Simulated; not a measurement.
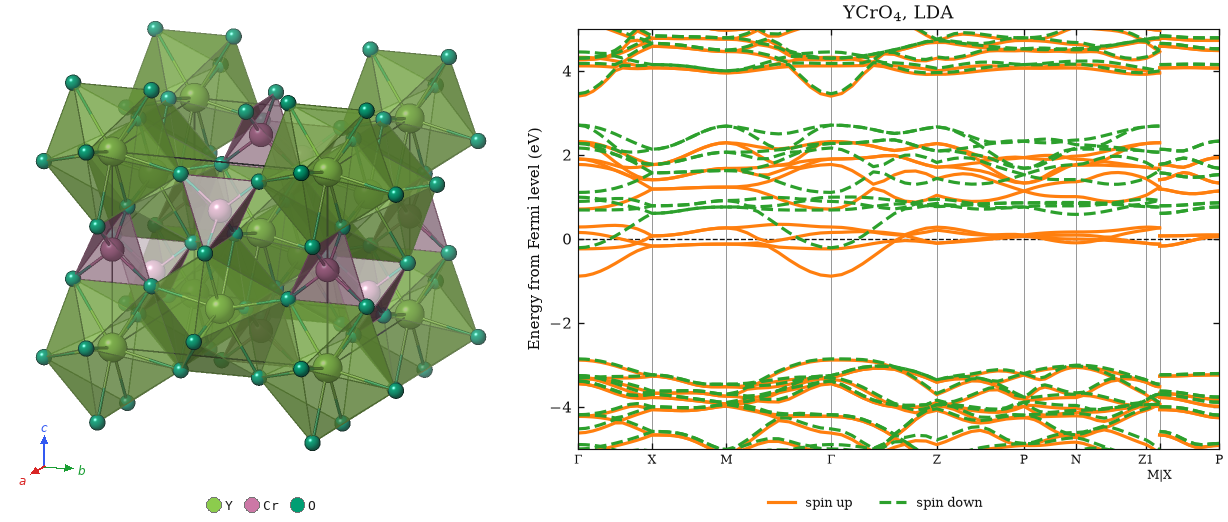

Describe the figure.

Band structure of YCrO₄, space group I4_1/amd (No. 141), 12 atoms in the primitive cell (a = 7.112 Å, c = 6.251 Å (tetragonal axes)), beside the structure. Level of theory: LDA, built-in PAW, collinear spin, ferromagnetic start, no spin-orbit coupling, 6×6×6 k mesh, 420 eV cutoff, Fermi-Dirac smearing of 0.05 eV. Energies are counted from the Fermi level.

A metal: bands cross the Fermi level along this path. At P the nearest levels lie 3.21 eV below and 0.06 eV above the Fermi level. 4 bands within 1.5 eV of the Fermi level are narrower than 0.3 eV along the path; they lie between 0.1 and 1.0 eV and signal localised states.

The run ends ferromagnetic, with 1.89 μB a cell. Semilocal functionals often make such compounds metallic where correlation or magnetic order opens a gap, which also shifts bond lengths. The magnetic state is the one that this start led to; another may lie lower. The PAW data sets were made with another functional. The cell is at −4 GPa in this functional. Bands are joined in order of energy, so crossings between the computed points show as kinks or gaps. In reduced coordinates of the cell that was run, X is (0, 0, 0.5), M is (−0.5, 0.5, 0.5), Z is (0.443, 0.443, −0.443), P is (0.25, 0.25, 0.25), N is (0, 0.5, 0) and Z1 is (−0.443, 0.557, 0.443).

Cost: the LDA band structure behind this (12 atoms in its input) took 44 s of wall time on 4 threads of Arm Neoverse V2, with a peak memory of 1.3 GiB. Command: `dft run input.yaml --threads 4 --pin off --max-ram 11264MiB --backend cpu --events-out ev --progress --plain --runs-dir out`. The host was shared, so the time is rough. The program was a development build.
